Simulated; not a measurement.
**Geometry relaxation, with input and output: ZnSe (part 1 of 3)**

ZnSe (slab, 12 atoms in the cell), computed with DFT LDA, scalar-relativistic, plane waves, PAW, no spin polarisation.

The structure derives from a Materials Project entry. It belongs to a series of runs on one base structure; here: (1 1 0) slab, atoms relaxed. Figures and captions count atoms from 1; the log counts them from 0 in places.

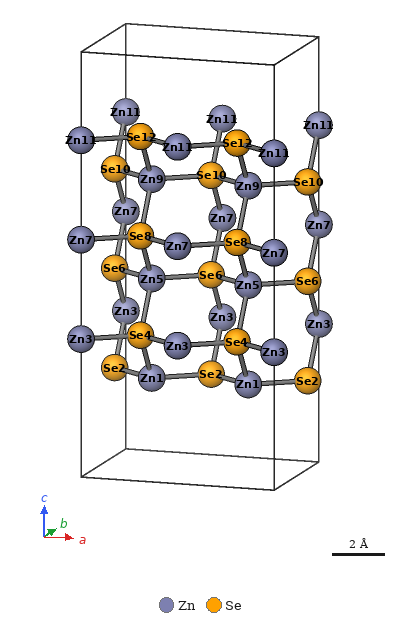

**Figure 1.** The structure as given in the input (ball-and-stick view of the 2 × 1 repeat of the cell, with the vacuum cut short, seen slightly off an axis; atoms are numbered from 1 in the order of the input).

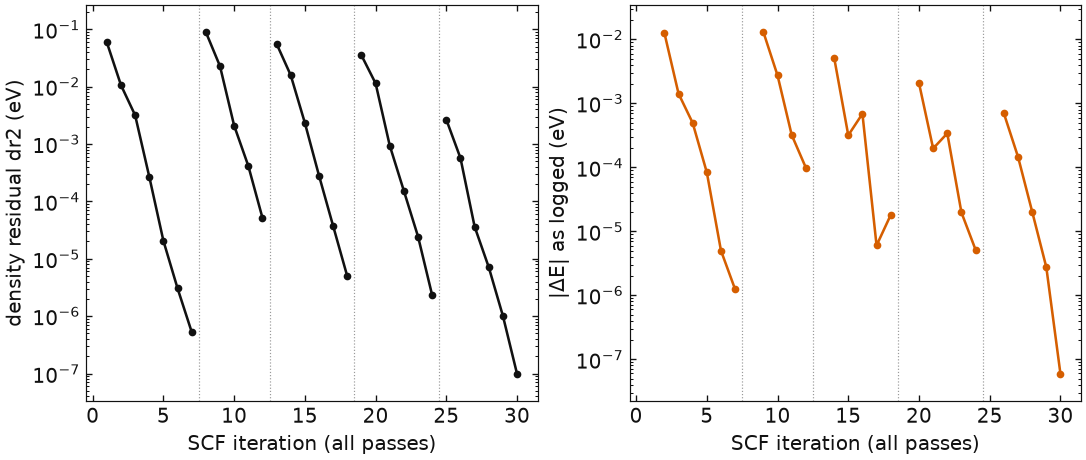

**Figure 2.** Convergence of the self-consistent field: density residual dr2 and size of the energy change against the SCF iteration. The dotted lines part the SCF passes of the relaxation: geometry steps, rejected trials and re-solves on a re-selected basis. The 5 passes take 5 to 7 iterations each, 30 in all.

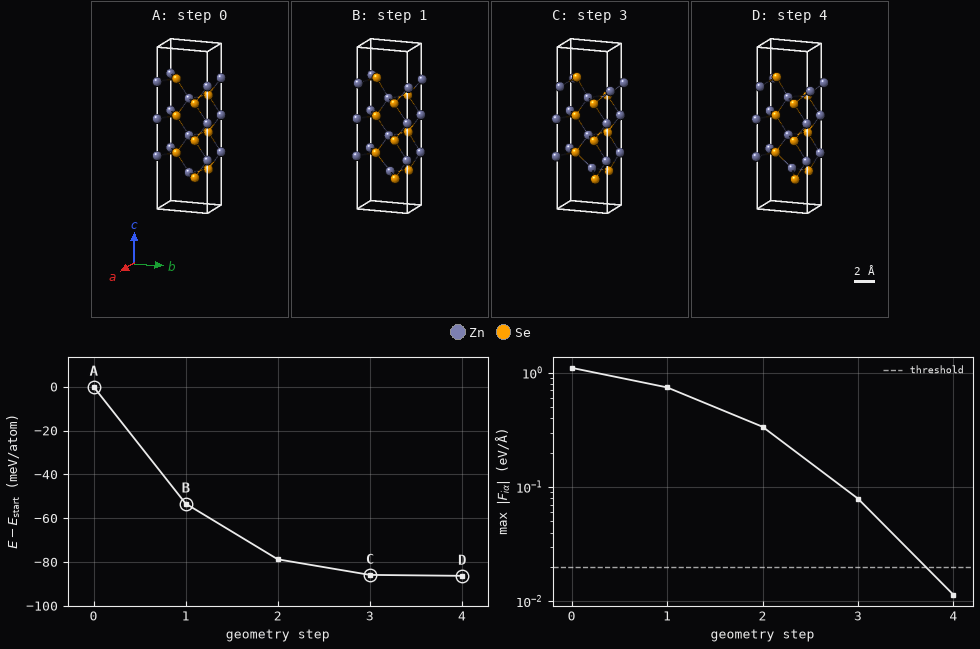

**Figure 3.** Frames of the relaxation (ball-and-stick view of the cell of the calculation, with the vacuum cut short, seen slightly off an axis) above the curves, on which the letters mark them (the first geometry is step 0 here and step 1 in the log).

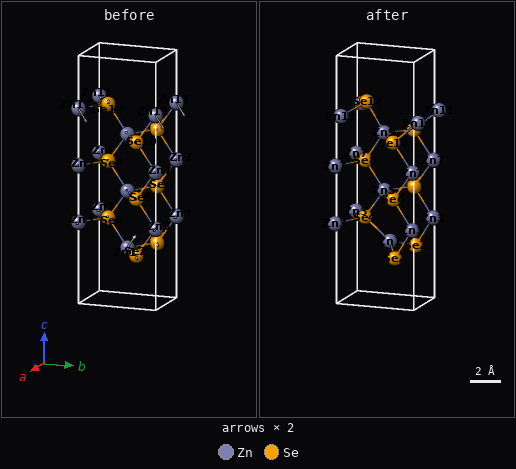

**Figure 4.** Before (left) and after (right) the relaxation, at one scale (ball-and-stick view of the cell of the calculation, with the vacuum cut short, seen slightly off an axis). The white arrows give the displacements, magnified 2 times. The largest moves, 0.59 Å, are those of Zn1 and Zn11. By element the largest moves are Zn 0.59 Å, Se 0.18 Å. The cell stays as it was. Distances before and after: Zn11–Se12 2.411 → 2.351 Å, Se10–Zn11 2.411 → 2.360 Å, Se8–Zn9 2.411 → 2.444 Å, Se2–Zn3 2.411 → 2.395 Å. Among the angles that change: Zn1–Se2–Zn3 109.5° → 90.2°, Zn1–Se4–Zn5 109.5° → 94.4°, Se2–Zn1–Se4 109.5° → 122.7°. The energy falls by 86.3 meV per atom in 4 geometry steps. Largest force component: 1.1 eV/Å at the start, 0.011 eV/Å at the end. (Atoms are counted from 1 in the order of the input.)

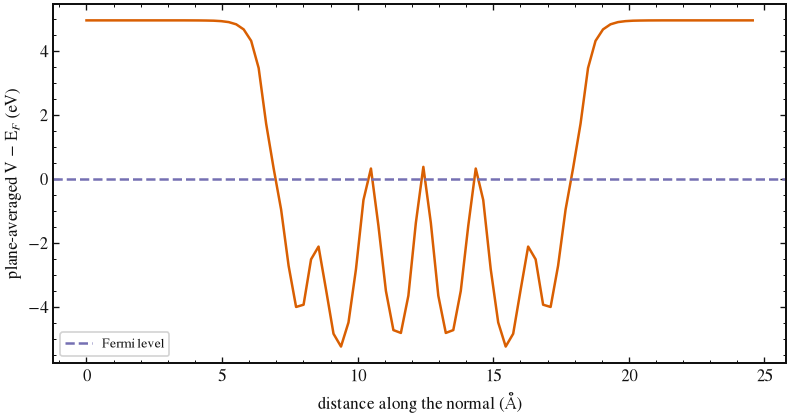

**Figure 5.** Plane average of the electrostatic potential energy of an electron across the cell, from the Fermi level. The vacuum level lies 4.95 eV above the Fermi level.

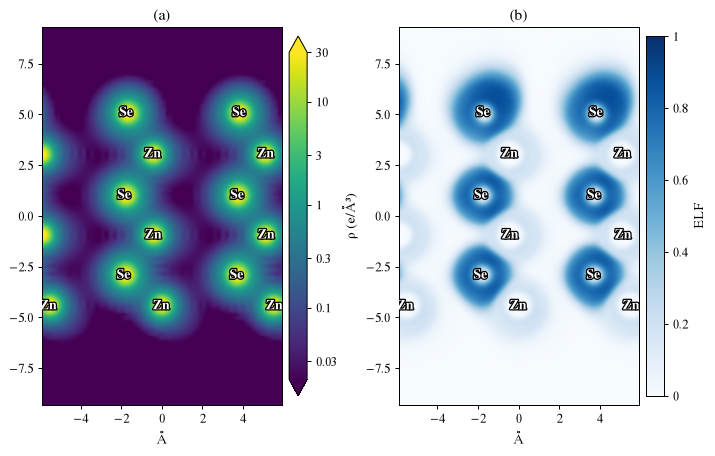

**Figure 6.** (a) valence pseudo-density; (b) electron localisation function on the (100) plane of the calculation cell, a cut from vacuum to vacuum. Zn–Se (2.36 Å): ρ at the midpoint is about 0.54 e/Å³; the ELF is about 0.60 at the midpoint. Zn–Se (2.40 Å): ρ is about 0.5 e/Å³ halfway; the ELF is about 0.60 at the midpoint. Zn–Se (2.43 Å): ρ at the midpoint is about 0.48 e/Å³; the ELF is about 0.60 at the midpoint. The density dies away to nearly zero in the vacuum. The plotted fields are those of the smooth pseudo-waves, so they aren't physical inside the PAW spheres.

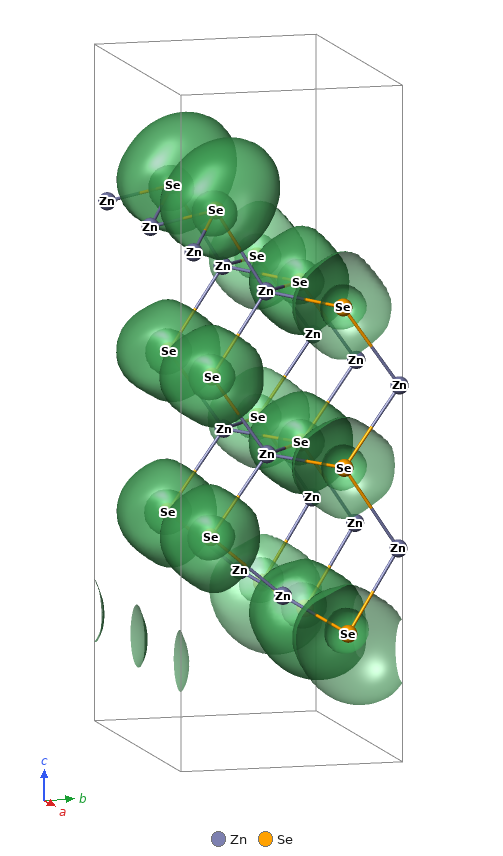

**Figure 7.** Isosurface of the ELF at 0.65 (green), seen slightly off an axis. Core shells and regions of very low density are left out. Sticks mark near contacts. Counts are for one cell; the picture repeats the cell along the surface.  Values along some short contacts: Zn–Se (2.35 Å): the ELF is about 0.60 at the midpoint. Zn–Se (2.39 Å): the ELF is about 0.60 at the midpoint.

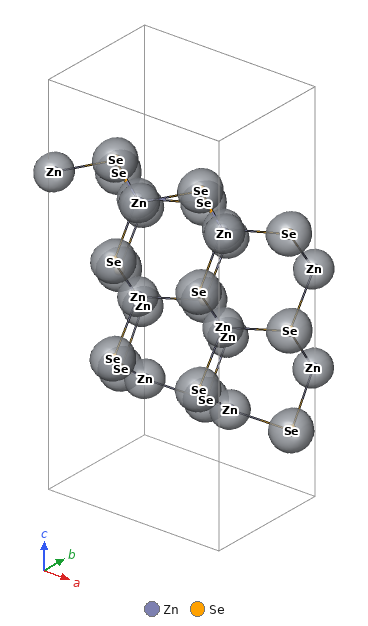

**Figure 8.** Isosurface of the valence electron density at 1 e/Å³ (grey), seen at an oblique angle. Sticks mark near contacts. At this value the density breaks into separate islands; it holds about 70 % of the electrons treated as valence. It is pinched off along the Zn–Se (2.35 Å), Zn–Se (2.39 Å) and Zn–Se (2.44 Å) contacts. On the grid the lowest density along these lines, outside the cores, is 0.52 e/Å³ (Zn–Se, 2.35 Å), 0.47 e/Å³ (Zn–Se, 2.39 Å) and 0.43 e/Å³ (Zn–Se, 2.44 Å).

These pictures come from the run below.

## Input
```yaml
crystal:
  lattice:
    - [3.9368363058, 0.0, 0.0]
    - [0.0, 5.5675272965, 0.0]
    - [0.0, 0.0, 24.8420907645]
  atoms:
    - { symbol: Zn, position: [0.5, 0.5, 0.3019069559] }
    - { symbol: Se, position: [0.0, 0.75, 0.3019069559] }
    - { symbol: Zn, position: [0.0, 0.0, 0.3811441735] }
    - { symbol: Se, position: [0.5, 0.25, 0.3811441735] }
    - { symbol: Zn, position: [0.5, 0.5, 0.4603813912] }
    - { symbol: Se, position: [0.0, 0.75, 0.4603813912] }
    - { symbol: Zn, position: [0.0, 0.0, 0.5396186088] }
    - { symbol: Se, position: [0.5, 0.25, 0.5396186088] }
    - { symbol: Zn, position: [0.5, 0.5, 0.6188558265] }
    - { symbol: Se, position: [0.0, 0.75, 0.6188558265] }
    - { symbol: Zn, position: [0.0, 0.0, 0.6980930441] }
    - { symbol: Se, position: [0.5, 0.25, 0.6980930441] }
basis:
  ecutwfc: 420
kpoints:
  mp_grid: { grid: [7, 5, 1] }
hamiltonian:
  xc: lda
scf:
  occupations: { method: gaussian, width: 0.05 }
output:
  forces: true
  eigenvalues: true
  write_density: true
  write_potential: true
  elf: true
  volumetric_format: npy
relax:
  adjacent_minimum: "off"
  f_tol: 0.02
  max_steps: 60
efield:
  axis: 3
  dipole_correction: true
  ramp_width: 0.04
```

Run as:
```bash
dft run input.yaml --threads 4 --pin off --max-ram 8192MiB --backend cpu --events-out ev --progress --plain --runs-dir out
```

## Output
```
Engine: dft, aarch64-unknown-linux-gnu
Pseudopotentials: kind: paw
Pseudopotential: Zn, paw, valence charge 12, recommended cutoff 420 eV (normal), Zn.paw
Pseudopotential: Se, paw, valence charge 16, recommended cutoff 420 eV (normal), Se.paw
Functional definition: SPW92
  exchange = slater_x
  correlation = pw_c
Crystal: 12 atoms, lattice volume = 544.500 Å³
Basis set: ecut = 420 eV, 10709 PW (Γ)
Bands: 101, of which v1, the nominal top of the filled ones, is band 84 counted from 1 (83 counted from 0)
Symmetry: 2 space group operations
k-points: 12 of 35 (time reversal used)
Non-local potential: Zn, projectors of the file, l = 0: 2, l = 1: 2, l = 2: 3, l = 3: 1
Non-local potential: Se, projectors of the file, l = 0: 2, l = 1: 2, l = 2: 3, l = 3: 1
PAW form: soft (Blöchl's): semilocal exchange-correlation on the pseudo side does not see the compensation charge
PAW frozen core: Zn, regenerated for the run's functional, and the local potential with it (the file was generated under x = pbe(κ = 0.804, μ = 0.2195149727645171), c = pbe(β = 0.06672455060314922))
PAW frozen core: Se, regenerated for the run's functional, and the local potential with it (the file was generated under x = pbe(κ = 0.804, μ = 0.2195149727645171), c = pbe(β = 0.06672455060314922))
PAW one-centre angular grid: Zn, 590 points (default); XC on 64 Gauss nodes
PAW one-centre angular grid: Se, 590 points (default); XC on 64 Gauss nodes
Initial density: superposition of atomic densities (neutral atoms: chi_scale 0, normalization atom), corrected by the library's trained network
Initial wavefunctions: pseudopotential atomic-orbital guess
Functional: x = slater, c = lda
SCF iter   1: F=—  HF=-51782.649528 eV  |F-HF|=—  |Δ(HF+E_count)|=         —  Δρ=3.66e-3  dr2=5.90e-2  ethr=1.77e-3  p=0.000 e·Å  D=1.31e-13 V/Å  ΔV_dip=-0.00 eV  dr2_dipole=2.94e-8  V_vac-E_F(+/−)=4.75/4.75 eV  ⟨swp⟩=7.7  Hψ=5274  notcnv=0  defer=69
efield: sawtooth ramp at fractional position 0.9800 (placed from the atoms, in the widest stretch of the axis that holds none; the zero of the levels goes with the place), width 0.0400; the density the first Hamiltonian is built on has a dipole p = 0.000 e·Å; the dipole correction subtracts the counter field D = 1.31e-13 V/Å, which shifts the + side's vacuum level by -0.00 eV against the − side's; the planar-averaged density in the ramp window peaks in size at 8.1e-6 e/Å³
preconditioner: auto → Resta (q_TF=auto, 2.243 Å⁻¹)  ε∞=3.4  [insulator: Δε(μ)=0.964 eV  Ē_g=10.699 eV  σ=0.050 eV  W_gap=1.00  n_scr=108 (ndim 8)  ℏωp=16.5 eV  f_vac=0.504  D(μ)=0.00/eV (n_scr^D=0)  ε∞_Penn≈3.4  vacuum switching on, ρ_ref=8.3e-3 e/Å³]
SCF iter   2: F=—  HF=-51782.636975 eV  |F-HF|=—  |Δ(HF+E_count)|=   1.26e-2  Δρ=1.63e-3  dr2=1.06e-2  ethr=3.51e-5  p=0.000 e·Å  D=2.24e-5 V/Å  ΔV_dip=-0.00 eV  dr2_dipole=4.89e-8  V_vac-E_F(+/−)=4.85/4.85 eV  ⟨swp⟩=2.0  Hψ=2055  notcnv=0  defer=126
SCF iter   3: F=—  HF=-51782.635559 eV  |F-HF|=—  |Δ(HF+E_count)|=   1.42e-3  Δρ=1.08e-3  dr2=3.17e-3  ethr=6.30e-6  p=-0.000 e·Å  D=-1.22e-5 V/Å  ΔV_dip=0.00 eV  dr2_dipole=1.84e-8  V_vac-E_F(+/−)=4.83/4.83 eV  ⟨swp⟩=2.0  Hψ=1671  notcnv=0  defer=126
SCF iter   4: F=—  HF=-51782.635065 eV  |F-HF|=—  |Δ(HF+E_count)|=   4.94e-4  Δρ=2.32e-4  dr2=2.69e-4  ethr=1.89e-6  p=0.000 e·Å  D=1.81e-6 V/Å  ΔV_dip=-0.00 eV  dr2_dipole=3.47e-10  V_vac-E_F(+/−)=4.83/4.83 eV  ⟨swp⟩=2.0  Hψ=1669  notcnv=0  defer=126
SCF iter   5: F=—  HF=-51782.634982 eV  |F-HF|=—  |Δ(HF+E_count)|=   8.33e-5  Δρ=5.50e-5  dr2=2.05e-5  ethr=1.60e-7  p=0.000 e·Å  D=1.20e-6 V/Å  ΔV_dip=-0.00 eV  dr2_dipole=1.68e-10  V_vac-E_F(+/−)=4.84/4.84 eV  ⟨swp⟩=2.0  Hψ=1686  notcnv=0  defer=126
iter 6 did not close the SCF: its close was put off until two iterations running show no level that it waits for move by more than its bar (scf_convergence_deferred on its scf_iter line)
SCF iter   6: F=-51782.634987 eV  HF=-51782.634987 eV  |F-HF|=3.97e-7  |Δ(HF+E_count)|=   5.00e-6  Δρ=2.26e-5  dr2=3.05e-6  ethr=5.95e-9  p=-0.000 e·Å  D=-1.74e-6 V/Å  ΔV_dip=0.00 eV  dr2_dipole=3.19e-10  V_vac-E_F(+/−)=4.84/4.84 eV  ⟨swp⟩=22.5  Hψ=14105  notcnv=0
SCF iter   7: F=-51782.634988 eV  HF=-51782.634988 eV  |F-HF|=5.19e-7  |Δ(HF+E_count)|=   1.24e-6  Δρ=1.17e-5  dr2=5.29e-7  ethr=1.82e-9  p=0.000 e·Å  D=1.74e-6 V/Å  ΔV_dip=-0.00 eV  dr2_dipole=3.16e-10  V_vac-E_F(+/−)=4.84/4.84 eV  ⟨swp⟩=11.0  Hψ=10346  notcnv=0
SCF 1 converged in 7 iterations: F = -51782.634988 eV  dr2 = 5.29e-7
  greatest PAW one-centre occupation: 1.000 electrons in one spin orbital (limit 2), on the Se atom at site 3 (counted from 0), in its partial waves of l = 2
relax step   1: F+E_penalty+E_count = -51782.63498762 eV  Δ(F+E_penalty+E_count) = +0.000e0 eV  max|allowed force component| = 1.105e0 eV/Å  Δτ_max = 0.0000 Å  (7 SCF iters, dr2 threshold 1.00e-5 eV, accepted)
Initial density: handed on by an earlier stage of this run
Initial wavefunctions: those handed on with the density
iter 1 solved again at ethr=5.36e-5 eV; its pass at ethr=3.10e-3 eV (dr2=9.00e-2 eV) is discarded
```

Timing: the LDA relaxation behind this (12 atoms in its input) took 2.5 min on 4 threads of Arm Neoverse V2, with a peak memory of 1.6 GiB. The host was shared, so the time is rough. The program was a development build.
